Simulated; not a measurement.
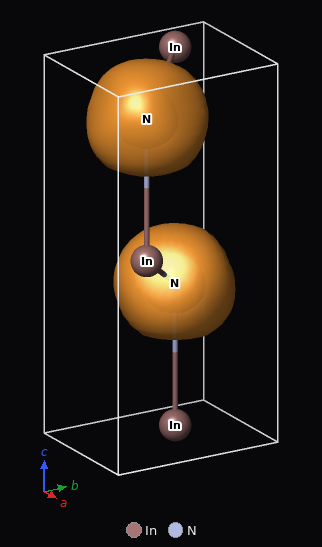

The picture shows: InN. Isosurface of the ELF at 0.7 (orange), seen slightly off an axis. Only the valence region is drawn (cores and ρ < 0.01 e/Å³ removed). Sticks mark near contacts.

Space group P6₃mc; computed pressure about 6 GPa in this cell; PAW files of the earlier set (soft_1).

These are results of DFT, PBE, PAW with the program's earlier generated frozen-core files (soft_1), scalar-relativistic, not measurements.

In a PAW calculation such maps are meaningful between the atoms, not at the nuclei.

> Where are the electrons localised?

The surface consists of two regions wrapped around N (the valence shell of each), counted in one cell of 4 atoms. Any copies at cell faces, edges or corners count once. Profiles from the grid: In–N (2.13 Å): the ELF peaks at about 0.85 in the valence shell of N, 0.6 Å from its nucleus, and is about 0.25 at the midpoint (no localised pair shows between them).

The run behind this (4 atoms in its input) needed 7.5 s of wall time on one thread of AMD EPYC 7R43 (Zen 3), with a peak memory of 0.44 GiB. The host was shared with other jobs. The program was a development build.
